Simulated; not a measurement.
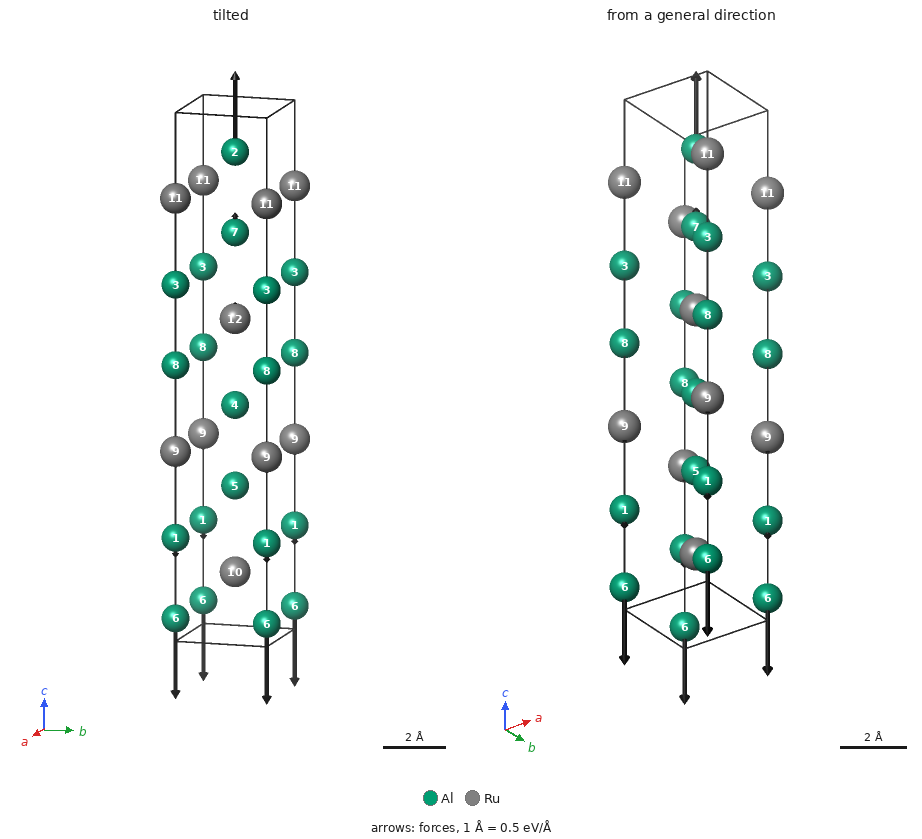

The crystal in a spheres-only representation, seen slightly off an axis and from a general direction. The edges of the simulation cell are marked. The arrows are the computed forces on the atoms.

System: Al$_{2}$Ru. The numbers come from DFT r2SCAN, scalar-relativistic, plane waves, PAW, using a cutoff energy of 500 eV, k-point mesh 15×15×3, Gaussian smearing of 0.15 eV, no spin polarisation.

Are the forces small enough to call this converged?

No. The atoms still feel forces of up to about 1.1 eV/Å, far above a usual threshold of 0.01 to 0.03 eV/Å.

Where does the largest force act?

Al2 and Al6, about 1.1 eV/Å.

Origin of the cell: a structure listed in the Materials Project. The crystal was then opened or pressed together across a cut. It went into a calculation with the program.

The r2SCAN single point behind this (12 atoms in its input) took 26 s (wall time) on 2 threads of virtual AMD Turin (Zen 5), with a peak memory of 1.1 GiB. The host was shared with other jobs. The program was a development build.
